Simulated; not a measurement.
Start from this file.

```
Al
1.0
     4.04146    0.00000    0.00000
     0.00000    4.04146    0.00000
     0.00000    0.00000    4.04146
Al
4
Direct
  0.00000 0.00000 0.00000
  0.00000 0.50000 0.50000
  0.50000 0.00000 0.50000
  0.50000 0.50000 0.00000
```

**Give a crystallographic description of this input.**

The element is aluminium. It is face-centred cubic, space group Fm-3m (No. 225). Type of structure: face-centred cubic (Cu type). The cell holds four atoms. About every Al there are twelve Al in a cuboctahedral arrangement at 2.86 Å. The bonds build a three-dimensional framework.

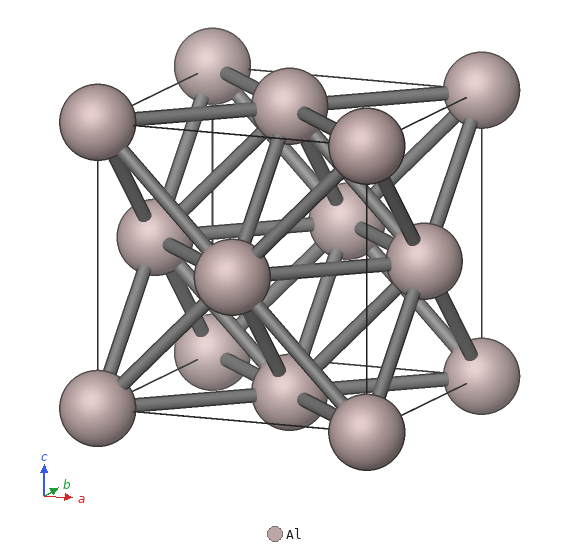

The image is a ball-and-stick drawing of a crystal, viewed slightly off an axis. The conventional unit cell is drawn as a box.

Starting structure: a structure based on an entry of the Crystallography Open Database. Earlier steps of the study may have refined or changed the cell and positions. It was the input of a calculation with the program.

A run of the PBE single point behind this (11 atoms in its input) needed 10 s of wall time on 4 threads of Arm Neoverse V2, with a peak memory of 0.88 GiB. The host was shared with other jobs. The program was a development build.
